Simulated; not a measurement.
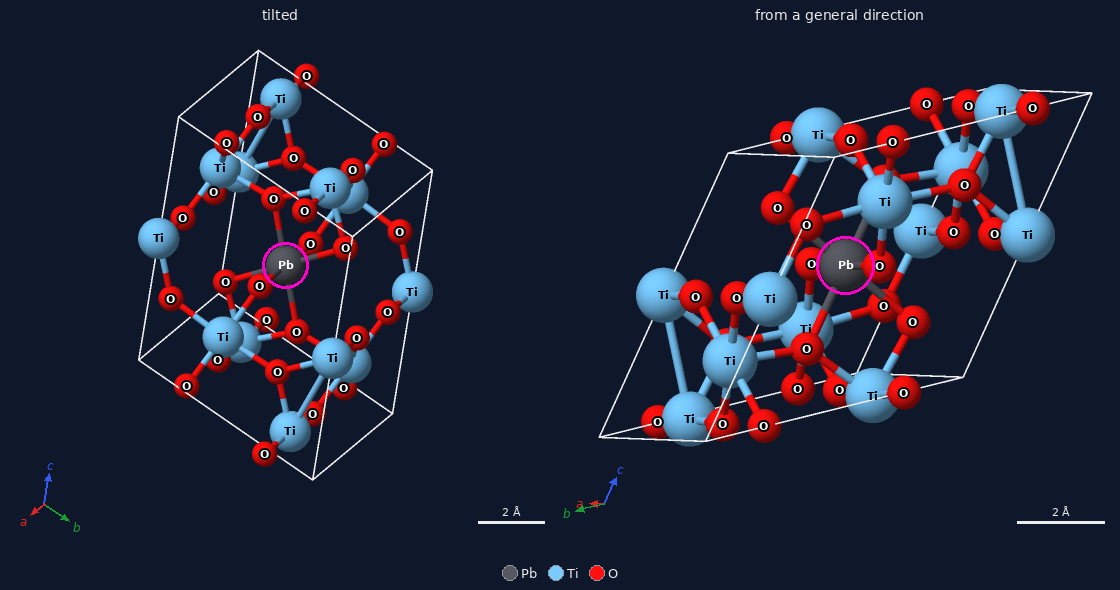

The image is a ball-and-stick drawing of a crystal, viewed slightly off an axis and from a general direction. The edges of the supercell are marked. The host is TiO₂, in a cell of 24 sites, and the cell is neutral. A ring marks the defect's site.

Where does the cell differ from the host, and how?

Lead on a titanium site (a substitutional impurity). It is bonded to six O in a distorted octahedral arrangement at about 2.1 Å. Some metal-metal contacts may not be counted.

The atoms were relaxed in the host's cell with DFT PBE+U, scalar-relativistic, plane waves, PAW.

Timing: the PBE+U relaxation behind this (24 atoms in its input) took 23 s (wall time) on 4 threads of Intel Xeon at 2.6 GHz (Ice Lake), with a peak memory of 1.2 GiB. The machine was shared, and the program was a development build.
